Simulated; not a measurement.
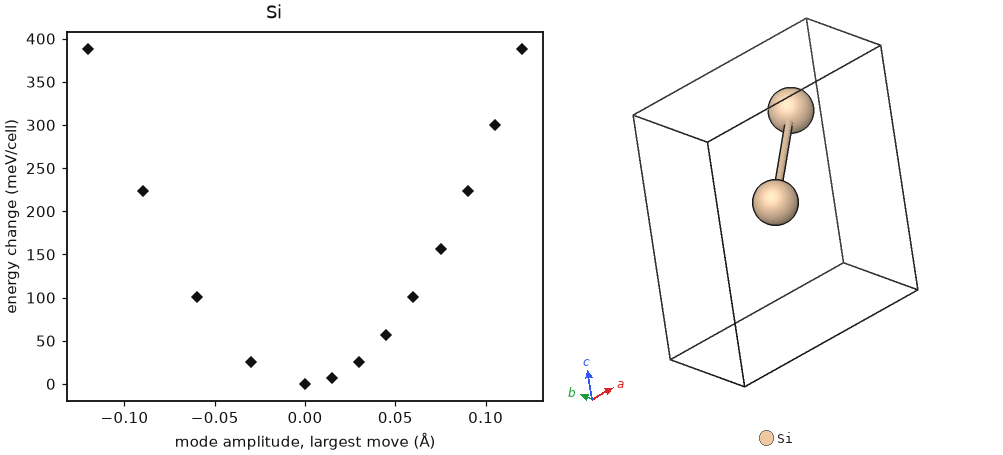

The figure shows the energy change against mode amplitude for Si, space group Fd-3m (No. 227). The cell is drawn beside the plot.

The given structure:
```yaml
crystal:
  lattice:
    - [0.00000, 2.71547, 2.71547]
    - [2.71547, 0.00000, 2.71547]
    - [2.71547, 2.71547, 0.00000]
  atoms:
    - { symbol: Si, position: [0.50000, 0.50000, 0.50000] }
    - { symbol: Si, position: [0.75000, 0.75000, 0.75000] }
```

Displacement pattern for amplitude 1 (x, y, z for each atom, in the order of the cell):
```
atom     x     y      z
 Si1  0.00  0.00   1.00
 Si2  0.00  0.00  -1.00
```

Computed with an electronic-structure code: a normal mode of the cell frozen into a crystal at growing amplitude, by plane-wave density functional theory with PAW datasets, free energies less that of the undisturbed cell, pressure positive in compression; scalar-relativistic. Level: r2SCAN, no spin polarisation.

wave cutoff 500 eV; k mesh 10×10×10; occupations Gaussian; smearing width 0.05 eV; k shift (0, 0, 0) (mesh steps); start as given.

The points at mode amplitude −0.09, −0.03, 0.06 and 0.12 follow from computed ones by symmetry.

From this curve and the settings, what does the calculation give for the force along the mode, pressure and gap on the k mesh at the same points?

The force along the mode falls from 6.2 eV/Å at mode amplitude −0.120 Å to −6.2 eV/Å at 0.120 Å, and changes sign near 0.000 Å. The pressure goes from 2.717 GPa at mode amplitude −0.120 Å to 2.717 GPa at 0.120 Å, not monotonically, with a low of 0.722 GPa at 0.000 Å. The gap on the k mesh is closed at 8 of the 13 points and is largest, 0.766 eV, at 0.000 Å.

```csv
"mode amplitude, largest move (Å)",force along the mode (eV/Å),pressure (GPa),gap on the k mesh (eV)
-0.120,6.2,2.717,0.000
-0.090,4.8,1.847,0.000
-0.060,3.3,1.237,0.000
-0.030,1.7,0.854,0.427
0.000,0.0,0.722,0.766
0.015,-0.8,0.755,0.604
0.030,-1.7,0.854,0.427
0.045,-2.5,1.017,0.217
0.060,-3.3,1.237,0.000
0.075,-4.1,1.522,0.000
0.090,-4.8,1.847,0.000
0.105,-5.5,2.239,0.000
0.120,-6.2,2.717,0.000
```

Keep in mind: gap closes along the scan on a mesh chosen for the insulator; reference crystal is not relaxed.

Timing: 9 of the runs behind this (r2SCAN single point; inputs of 2 atoms) needed 1.7 to 3.8 s of wall time each (median 3.5 s), on 1 to 2 threads of Intel Xeon 6975P-C (Granite Rapids) or virtual AMD Turin (Zen 5). Launch command of the longest: `dft run input.yaml --threads 2 --pin off --max-ram 5120MiB --backend cpu --events-out ev --progress --plain --runs-dir out`. The hosts were shared, so the times are rough. The program was a development build.
